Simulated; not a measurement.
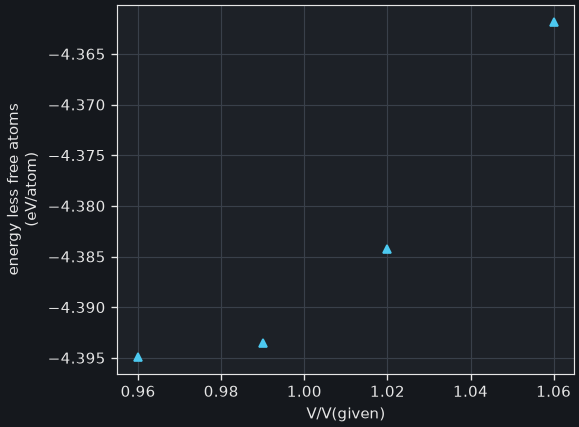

The picture above shows the energy less free atoms against V/V(given) for LaI₂, space group I4/mmm (No. 139).

Starting cell:
```
CELL_PARAMETERS angstrom
-1.96100 1.96100 6.98500
1.96100 -1.96100 6.98500
1.96100 1.96100 -6.98500
ATOMIC_POSITIONS crystal
La 0.00000 0.00000 0.00000
I 0.36500 0.36500 0.00000
I 0.63500 0.63500 0.00000
```

Calculation: periodic Kohn-Sham DFT of a crystal at fixed atoms, scaled to the stated factor times the given cell; pressure positive in compression, energy less spherical unpolarised free atoms. Level: PBEsol.

| setting | value |
| --- | --- |
| method | all-electron LAPW |
| relativity | scalar |
| k mesh | 9×9×9 |
| occupations | Fermi–Dirac |
| smearing width | 0.02 eV |
| basis error target | 1 (meV/atom) |
| nucleus | Gaussian |

V(given) is 35.81 Å³/atom.

From this curve and the settings, what does the calculation give for the pressure at the same points?

The pressure falls from 0.444 GPa at V/V(given) 0.96 to −3.059 GPa at 1.06, and changes sign near 0.97.

```tsv
V/V(given)	pressure (GPa)
0.96	0.444
0.99	-0.832
1.02	-1.901
1.06	-3.059
```

Limits of the calculation: no spin-orbit coupling on heavy atoms; the atomic fractions, and in a volume scan the shape, are frozen while scaling, which makes layered, chain and framework solids too stiff.

Run times: 4 timed runs behind this (inputs of 3 atoms) took 23 to 25 s of wall time each, on one thread of Intel Xeon Platinum 8559C (Emerald Rapids). Launch command: `dft run input.yaml --threads 1 --pin off --max-ram 4096MiB --backend cpu --events-out ev --progress --plain --runs-dir out`. The hosts were shared, and the program was a development build.
